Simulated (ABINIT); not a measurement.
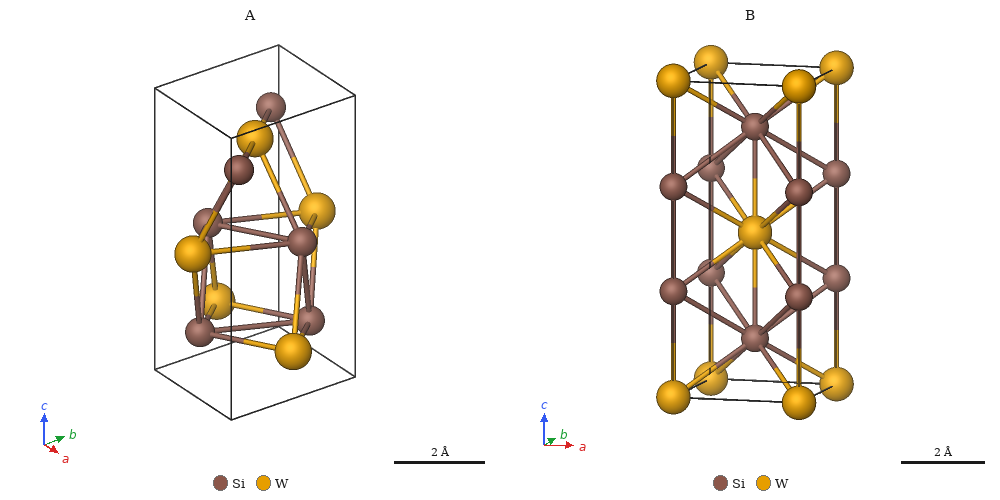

Two structures of Si₂W, each relaxed (cell and atoms) at zero pressure; conventional cells in solid outline, small ones repeated, each panel with its own scale. Alike in all runs: ABINIT 10.8.3 (patched build); functional LDA; potentials JTH PAW LDA v2.0; cutoff 435 eV; occupations fermi-dirac, width 0.05 eV; no spin polarisation; no spin-orbit coupling.

Give the type and space group of each panel.

Answer. A: 9 atoms a cell on a primitive hexagonal lattice, P6₂22; B: 6 atoms a cell on a body-centred tetragonal lattice, I4/mmm.

Rank them by energy, lowest first.

Answer. B, then A (+67 meV/atom), static energies at zero smearing.

Collect the results in a table.

Answer.
| panel | space group | E − E(lowest) (meV/atom) | volume (Å³/atom) | gap (eV) |
| --- | --- | --- | --- | --- |
| B | I4/mmm | 0 | 13.1 | metal |
| A | P6₂22 | 67 | 13.1 | 0.19 |

The starts are database entries or structure types tried for this composition, and the most stable form need not be among them. Gaps are the least found among the computed k-points; where the band edges lie elsewhere, the true gap is smaller, at times by an eV.

Caveat: spin-orbit coupling is left out, which shifts the gaps of compounds of heavy elements; semilocal functionals give gaps below the measured ones; gaps of a few tenths of an eV or less are fragile: at this level of theory the bands may already be inverted off the mesh, while measured gaps, where the compound is known, are often wider than semilocal functionals give.

Of two timed runs behind this (LDA cell relaxation; inputs of 3 to 9 atoms), the shorter needed 9.5 min of wall time and the longer 15 min, on one thread of Arm Neoverse V2 or Intel Xeon Platinum 8375C (Ice Lake). Launch command: `abinit run.abi > log 2>&1`. The hosts were shared with other jobs, which can slow a run.
